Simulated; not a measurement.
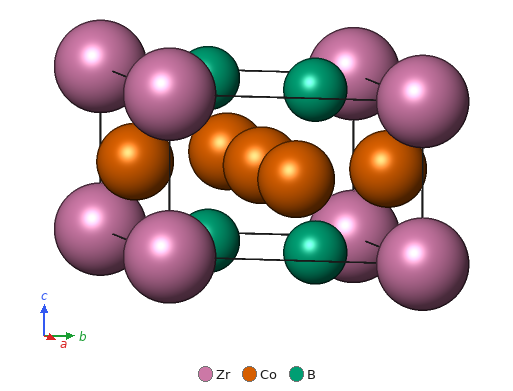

The crystal in a spheres-only representation, seen slightly off an axis. Lines trace the edges of the simulation cell.

The input file of the run:
```yaml
crystal:
  lattice:
    - [2.443726, 4.232656, 0.0]
    - [-2.443726, 4.232656, 0.0]
    - [0.0, 0.0, 3.058301]
  atoms:
    - { symbol: Zr, position: [0.0, 0.0, 0.0] }
    - { symbol: Co, position: [0.5, 0.5, 0.5] }
    - { symbol: Co, position: [0.5, 0.0, 0.5] }
    - { symbol: Co, position: [0.0, 0.5, 0.5] }
    - { symbol: B, position: [0.3333, 0.3334, 0.0] }
    - { symbol: B, position: [0.6666, 0.6667, 0.0] }
  symmetry: { tolerance: 0.0003 }
kpoints:
  mp_grid: { grid: [3, 3, 4], shift: [0, 0, 0] }
magnetization:
  spin_polarized: false
scf:
  occupations: { method: fermi_dirac }
hamiltonian:
  pseudopotentials: { kind: paw }
  xc: pbe0
basis:
  ecutwfc: 420
  fft_grid_basis: typed
output:
  forces: true
  stress: true
  eigenvalues: true
  bader: true
  populations: true
  elf: true
  write_potential: true
  volumetric_format: npy
  dos:
    e_range: [-12, 8]
    de: 0.05
    projected: { site_lists: { B: [B], Co: [Co], Zr: [Zr] } }
```

Calculation details: DFT, PAW plane waves, PBE0; plane waves up to 420 eV, a 3×3×4 sampling of the Brillouin zone, Fermi-Dirac smearing of 0.1 eV, no spin polarisation (a spin-restricted run, not always the ground state). The pressure of the cell is -14 GPa.

Q: What charge does Bader's analysis assign to each element?

A: Zr +1.83 e; Co -0.37 e; B -0.36 e.

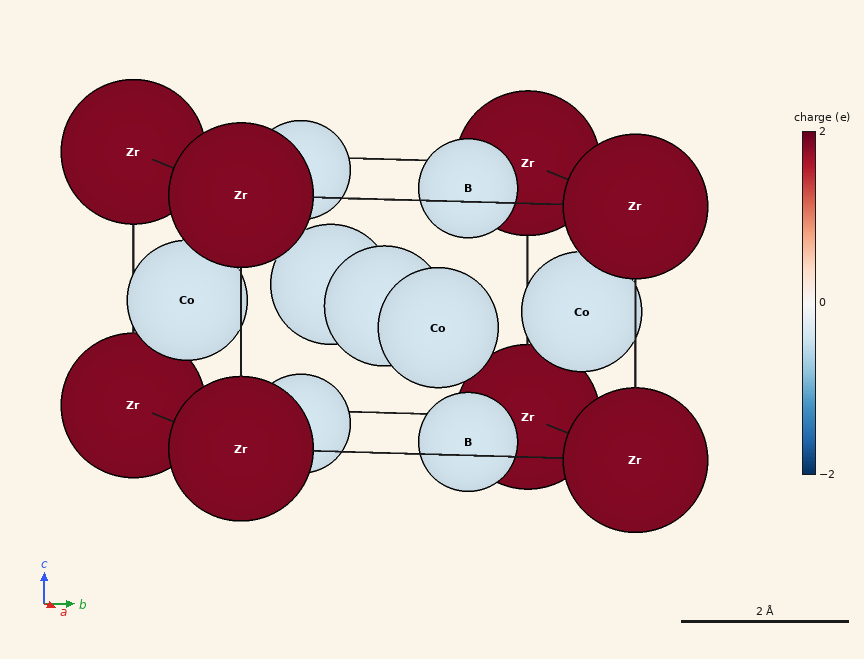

The atoms coloured by those charges.

The model is a structure as deposited in the Crystallography Open Database, scaled to 101.5 % of the listed volume; its atoms and cell weren't optimised. It was the input of a calculation with the program.

At this level of theory the cell isn't at rest (stretched, at -14 GPa), so its distances can differ from those at equilibrium, the more so the softer the solid.

Cost: the run behind this (6 atoms in its input) took 74 s of wall time on 2 threads (processor not recorded). The program was a development build.
